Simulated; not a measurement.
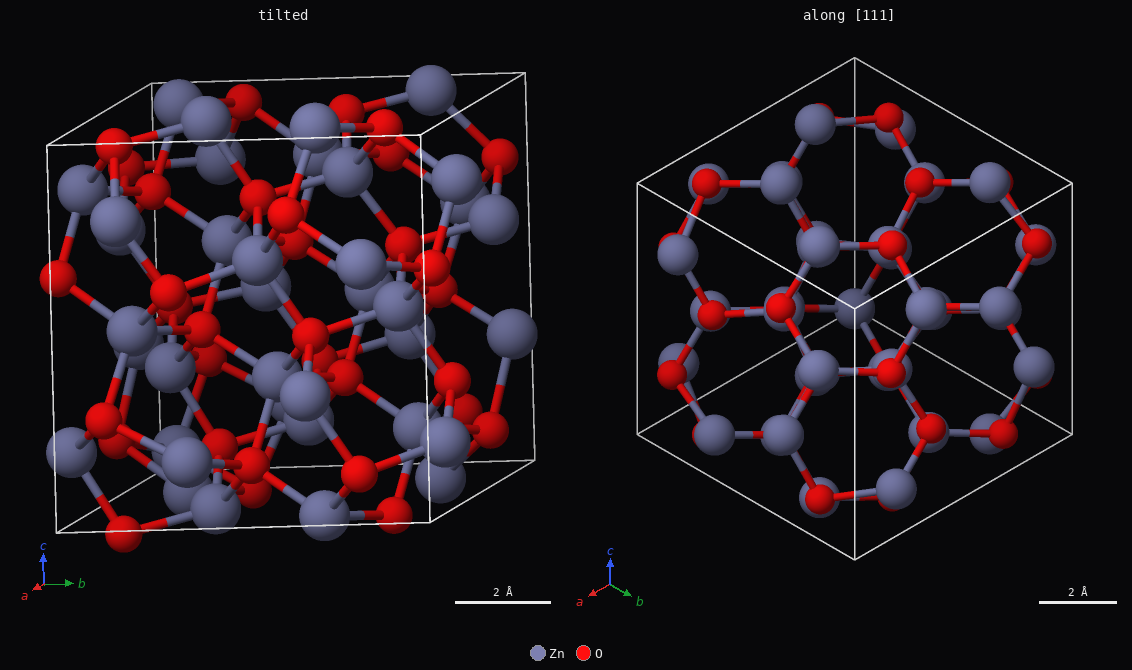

Ball-and-stick drawing of the structure, looking slightly off an axis and along [111]. The frame is the simulation cell; atoms at its boundary are shown with their periodic copies. Cell: a = 8.428 Å, b = 8.428 Å, c = 8.428 Å, α = 84.74°, β = 84.74°, γ = 84.74°.

Write a short crystallographic description.

The formula is Zn$_{25}$O$_{24}$. Symmetry: R3 (No. 146), rhombohedral (trigonal R) lattice. It has 49 atoms to the cell (25 Zn, 24 O). The coordination, counted out to bonding distance, is Zn 4 to 6 (mean 4.1) and O 4 to 5 (mean 4.2). Some metal-metal contacts may not be counted.

The structure comes from a structure listed in the Materials Project, repeated into a supercell with a point defect put in. The atoms were relaxed in a fixed cell with DFT PBE, scalar-relativistic, plane waves, PAW.

Run time: the PBE relaxation behind this (49 atoms in its input) took 3.8 min (wall time) on 4 threads of Arm Neoverse V1, with a peak memory of 3.1 GiB. The host was shared, so the time is rough. The program was a development build.
